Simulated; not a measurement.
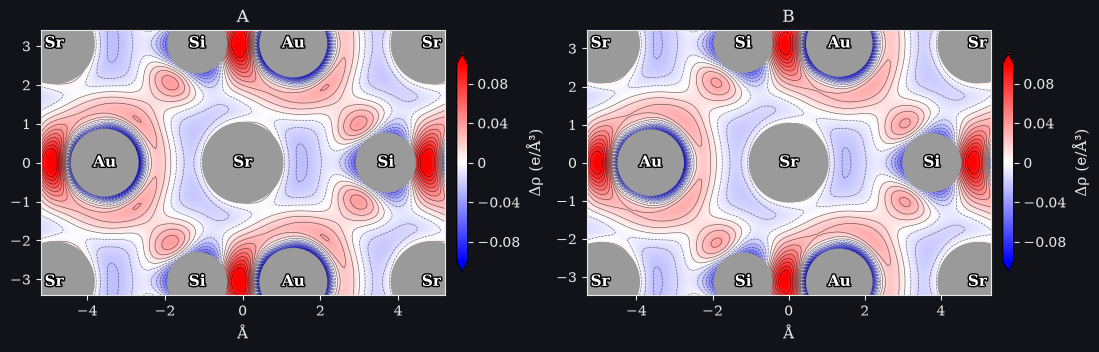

SrSi3Au: deformation density on the (11̄0) plane of the conventional cell at two volumes, with the same fractional coordinates and one colour scale. Grey discs cover the cores. Panel A has 94 % of the volume of panel B.

Space group I4mm. The cell comes from a database of computed structures, not from a measurement.

The calculation used an electronic-structure code, DFT r2SCAN, scalar-relativistic, plane waves, PAW.

What changes between the database cell and the scaled one?

From B to A, Au–Si goes from 2.52 to 2.47 Å, and Δρ at its midpoint from +0.089 to +0.094 e/Å³. From B to A, Si–Sr goes from 3.27 to 3.21 Å, and Δρ at its midpoint from −0.014 to −0.015 e/Å³. The pressure is −0.1 GPa in B and 6.5 GPa in A. The rearranged charge is 0.23 e an atom in B and 0.23 e in A.

Cost: of two timed runs behind this (inputs of 5 atoms), the shorter needed 48 s of wall time and the longer 50 s, on 2 threads of Arm Neoverse V1. The hosts were shared with other jobs. The program was a development build.
